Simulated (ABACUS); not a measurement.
Single-point calculation at one volume of an equation of state of BN (part 1 of 2)

- system: BN (P6₃/mmc, 4 atoms in the cell)
- method: Kohn-Sham DFT of a periodic cell, PBEsol, PseudoDojo NC SR 0.4.1 PBEsol standard, no spin polarisation (ABACUS 3.10.1)

The structure derives from an entry of the Crystallography Open Database. It belongs to a series of runs on one base structure; here: volume scaled by 1.04.

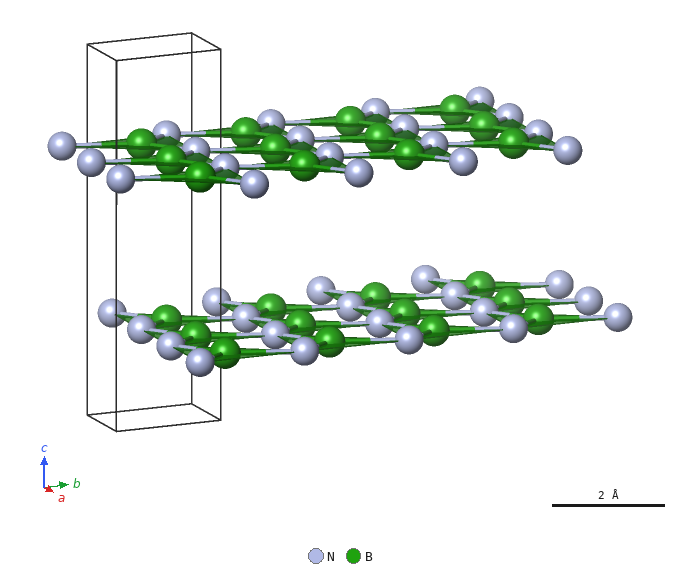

Figure 1. The input geometry (polyhedral view of the cell of the calculation, repeated 3 × 4 × 1, seen slightly off an axis; polyhedra are completed across the faces of the cell). An atom can appear more than once, as a periodic image.

Results in brief

```json
{"quantity": "outcome", "value": "converged"}
{"quantity": "space group (tolerance 0.01 Å)", "value": "P6₃/mmc (194)"}
{"quantity": "electrons treated", "value": "16"}
{"quantity": "free energy", "value": "−727.5929 eV"}
{"quantity": "Fermi energy", "value": "6.197 eV"}
{"quantity": "gap on the k-point mesh", "value": "4.16 eV"}
{"quantity": "pressure", "value": "−6.62 GPa"}
{"quantity": "largest force (length of the vector)", "value": "under 0.001 eV/Å"}
{"quantity": "hardware", "value": "4 threads of Intel Xeon (Granite Rapids), 32 GiB of memory available, shared host"}
```

The input
```
INPUT_PARAMETERS
suffix              BN
calculation         scf
basis_type          pw
pseudo_dir          ./
symmetry            1
dft_functional      pbesol
ecutwfc             84
pseudo_rcut         7
nspin               1
nbands              12
ks_solver           dav
smearing_method     fd
smearing_sigma      0.00367493
scf_thr             1e-08
scf_nmax            100
mixing_type         broyden
mixing_beta         0.7
cal_force           1
cal_stress          1
kpar                4
```

File STRU
```
ATOMIC_SPECIES
N 14.0070 N.upf
B 10.8100 B.upf

LATTICE_CONSTANT
1.8897261246

LATTICE_VECTORS
2.5311153490 0.0000000000 0.0000000000
-1.2655576745 2.1920101922 0.0000000000
0.0000000000 0.0000000000 6.7230218559

ATOMIC_POSITIONS
Direct

N
0.0
2
0.6666666667 0.3333333333 0.2500000000 1 1 1
0.3333333333 0.6666666667 0.7500000000 1 1 1

B
0.0
2
0.6666666667 0.3333333333 0.7500000000 1 1 1
0.3333333333 0.6666666667 0.2500000000 1 1 1
```

File KPT
```
K_POINTS
0
Gamma
12 12 4 0 0 0
```

Run as:
```bash
OMP_NUM_THREADS=1 mpirun -np 4 abacus > log
```

What the program printed
```
ABACUS v3.10.1

               Atomic-orbital Based Ab-initio Computation at UStc

 ------------------------------------------------------------------------------------

 READING GENERAL INFORMATION
                           global_out_dir = OUT.BN/
                           global_in_card = INPUT
                               pseudo_dir = ./
                              orbital_dir =
                                    DSIZE = 4
                                    GSIZE = 1

 READING UNITCELL INFORMATION
                                    ntype = 2
                  lattice constant (Bohr) = 1.88973
              lattice constant (Angstrom) = 1

 READING ATOM TYPE 1
                               atom label = N
                      L=0, number of zeta = 1
                      L=1, number of zeta = 1
                      L=2, number of zeta = 1
             number of atom for this type = 2

 READING ATOM TYPE 2
                               atom label = B
                      L=0, number of zeta = 1
                      L=1, number of zeta = 1
                      L=2, number of zeta = 1
             number of atom for this type = 2

                        TOTAL ATOM NUMBER = 4
DIRECT COORDINATES
    atom                   x                   y                   z     mag                  vx                  vy                  vz
taud_N1            0.6666666667        0.3333333333        0.2500000000  0.0000        0.0000000000        0.0000000000        0.0000000000
taud_N2            0.3333333333        0.6666666667        0.7500000000  0.0000        0.0000000000        0.0000000000        0.0000000000
taud_B1            0.6666666667        0.3333333333        0.7500000000  0.0000        0.0000000000        0.0000000000        0.0000000000
taud_B2            0.3333333333        0.6666666667        0.2500000000  0.0000        0.0000000000        0.0000000000        0.0000000000

                          Volume (Bohr^3) = 251.719
                             Volume (A^3) = 37.3008

 Lattice vectors: (Cartesian coordinate: in unit of a_0)
             +2.53112                  +0                  +0
             -1.26556            +2.19201                  +0
                   +0                  +0            +6.72302
 Reciprocal vectors: (Cartesian coordinate: in unit of 2 pi/a_0)
            +0.395083           +0.228101                  -0
                   -0           +0.456202                  -0
                   +0                  -0           +0.148743
 The esolver type has been set to : ksdft_pw

                PAO radial cut off (Bohr) = 7

 Read in pseudopotential file is N.upf
                     pseudopotential type = NC
          exchange-correlation functional = PBESOL
                 nonlocal core correction = 1
                        valence electrons = 5
                                     lmax = 1
                           number of zeta = 2
                     number of projectors = 4
                           L of projector = 0
                           L of projector = 0
                           L of projector = 1
                           L of projector = 1
                PAO radial cut off (Bohr) = 7

 Read in pseudopotential file is B.upf
                     pseudopotential type = NC
          exchange-correlation functional = PBESOL
                 nonlocal core correction = 1
                        valence electrons = 3
                                     lmax = 1
                           number of zeta = 2
                     number of projectors = 4
                           L of projector = 0
                           L of projector = 0
                           L of projector = 1
                           L of projector = 1
     initial pseudo atomic orbital number = 16

 SETUP THE ELECTRONS NUMBER
             electron number of element N = 5
       total electron number of element N = 10
             electron number of element B = 3
       total electron number of element B = 6
            AUTOSET number of electrons:  = 16
                           occupied bands = 8
                                   NBANDS = 12
                                   NLOCAL = 36

 SETUP THE PLANE WAVE BASIS
 energy cutoff for charge/potential (unit:Ry) = 336
            fft grid for charge/potential = [ 27, 27, 75 ]
                        fft grid division = [ 1, 1, 1 ]
        big fft grid for charge/potential = [ 27, 27, 75 ]
                                     nbxx = 54675
                                     nrxx = 54675

 SETUP PLANE WAVES FOR CHARGE/POTENTIAL
                    number of plane waves = 26115
                         number of sticks = 517

 PARALLEL PW FOR CHARGE/POTENTIAL
     PROC   COLUMNS(POT)             PW
        1            517          26115
 --------------- sum -------------------
        1            517          26115
                            number of |g| = 1339
                                  max |g| = 30.3571
                                  min |g| = 0

----------- Double Check Mixing Parameters Begin ------------
mixing_type: broyden
mixing_beta: 0.7
mixing_gg0: 1
mixing_gg0_min: 0.1
mixing_ndim: 8
----------- Double Check Mixing Parameters End ------------

 LATTICE VECTORS: (CARTESIAN COORDINATE: IN UNIT OF A0)
             +2.53112                  +0                  +0
             -1.26556            +2.19201                  +0
                   +0                  +0            +6.72302
                       right hand lattice = 1
                                   NORM_A = 2.53112
                                   NORM_B = 2.53112
                                   NORM_C = 6.72302
                           ALPHA (DEGREE) = 90
                           BETA  (DEGREE) = 90
                           GAMMA (DEGREE) = 120

 The lattice vectors have been changed (STRU_SIMPLE.cif)

(for optimal symmetric configuration:)
                             BRAVAIS TYPE = 4
                     BRAVAIS LATTICE NAME = 04. Hexagonal cell
                                    ibrav = 4
                                    IBRAV = 4
                                  BRAVAIS = HEXAGONAL CELL
                       LATTICE CONSTANT A = 2.53112
                                C/A RATIO = 2.65615
Original cell was already a primitive cell.
                        ROTATION MATRICES = 24
              PURE POINT GROUP OPERATIONS = 12
                   SPACE GROUP OPERATIONS = 24
                                       C2 = 3
                                       C3 = 2
                                       C4 = 0
                                       C6 = 0
                                       S1 = 3
                                       S3 = 0
                                       S4 = 0
                                       S6 = 2
                              POINT GROUP = D_3d
                                       C2 = 7
                                       C3 = 2
                                       C4 = 0
                                       C6 = 2
                                       S1 = 7
                                       S3 = 2
                                       S4 = 0
                                       S6 = 2
               POINT GROUP IN SPACE GROUP = D_6h

 SETUP K-POINTS
                                    nspin = 1
                   Input type of k points = Monkhorst-Pack(Gamma)
                                   nkstot = 576
                       right hand lattice = 1
(for reciprocal lattice: )
                             BRAVAIS TYPE = 4
                     BRAVAIS LATTICE NAME = 04. Hexagonal cell
                                    ibrav = 4
                       right hand lattice = 1
(for k-lattice: )
                             BRAVAIS TYPE = 4
                     BRAVAIS LATTICE NAME = 04. Hexagonal cell
                                    ibrav = 4
                       right hand lattice = 1
                        ROTATION MATRICES = 24
                               nkstot_ibz = 57
K-POINTS REDUCTION ACCORDING TO SYMMETRY
     IBZ    DIRECT_X    DIRECT_Y    DIRECT_Z  WEIGHT  ibz2bz
       1  0.00000000  0.00000000  0.00000000  0.0017       0
       2 -0.08333333  0.08333333  0.00000000  0.0104       1
       3 -0.16666667  0.16666667  0.00000000  0.0104       2
       4 -0.25000000  0.25000000  0.00000000  0.0104       3
       5 -0.33333333  0.33333333  0.00000000  0.0104       4
       6 -0.41666667  0.41666667  0.00000000  0.0104       5
       7  0.50000000  0.50000000  0.00000000  0.0052       6
       8 -0.08333333  0.16666667  0.00000000  0.0104      13
       9 -0.16666667  0.25000000  0.00000000  0.0208      14
      10 -0.25000000  0.33333333  0.00000000  0.0208      15
      11 -0.33333333  0.41666667  0.00000000  0.0208      16
      12  0.50000000  0.41666667  0.00000000  0.0208      17
      13 -0.16666667  0.33333333  0.00000000  0.0104      26
      14 -0.25000000  0.41666667  0.00000000  0.0208      27
      15  0.50000000  0.33333333  0.00000000  0.0208      28
      16  0.41666667  0.41666667  0.00000000  0.0104      29
      17  0.50000000  0.25000000  0.00000000  0.0104      39
      18  0.41666667  0.33333333  0.00000000  0.0208      40
      19  0.33333333  0.33333333  0.00000000  0.0035      52
      20  0.00000000  0.00000000  0.25000000  0.0035     144
      21 -0.08333333  0.08333333  0.25000000  0.0208     145
      22 -0.16666667  0.16666667  0.25000000  0.0208     146
      23 -0.25000000  0.25000000  0.25000000  0.0208     147
      24 -0.33333333  0.33333333  0.25000000  0.0208     148
      25 -0.41666667  0.41666667  0.25000000  0.0208     149
      26  0.50000000  0.50000000  0.25000000  0.0104     150
      27 -0.08333333  0.16666667  0.25000000  0.0208     157
      28 -0.16666667  0.25000000  0.25000000  0.0417     158
      29 -0.25000000  0.33333333  0.25000000  0.0417     159
      30 -0.33333333  0.41666667  0.25000000  0.0417     160
[... 27 further k points ...]

                               nkstot now = 57
[... K-POINTS DIRECT COORDINATES: 57 rows ...]

           k-point number in this process = 15
       minimum distributed K point number = 14
[... stars of the k points ...]

[... K-POINTS CARTESIAN COORDINATES: 15 rows ...]

[... K-POINTS DIRECT COORDINATES: 15 rows ...]

 SETUP PLANE WAVES FOR WAVE FUNCTIONS
     energy cutoff for wavefunc (unit:Ry) = 84
              fft grid for wave functions = [ 27, 27, 75 ]
                    number of plane waves = 4849
                         number of sticks = 163

 PARALLEL PW FOR WAVE FUNCTIONS
     PROC   COLUMNS(POT)             PW
        1            163           4849
 --------------- sum -------------------
        1            163           4849

 SETUP NONLOCAL PSEUDOPOTENTIALS IN PLANE WAVE BASIS
 N non-local projectors:
 projector 1 L=0
 projector 2 L=0
 projector 3 L=1
 projector 4 L=1
 B non-local projectors:
 projector 1 L=0
 projector 2 L=0
 projector 3 L=1
 projector 4 L=1
      TOTAL NUMBER OF NONLOCAL PROJECTORS = 32

 Init Non-Local PseudoPotential table :
 Init Non-Local-Pseudopotential done.

                                     npwx = 3294

 Make real space PAO into reciprocal space.
       max mesh points in Pseudopotential = 701
     dq(describe PAO in reciprocal space) = 0.01
                                    max q = 1104

 number of pseudo atomic orbitals for N is 2
WARNING: norm of atomic wavefunction # 2 of atomic type N is 0.999902, renormalized
```
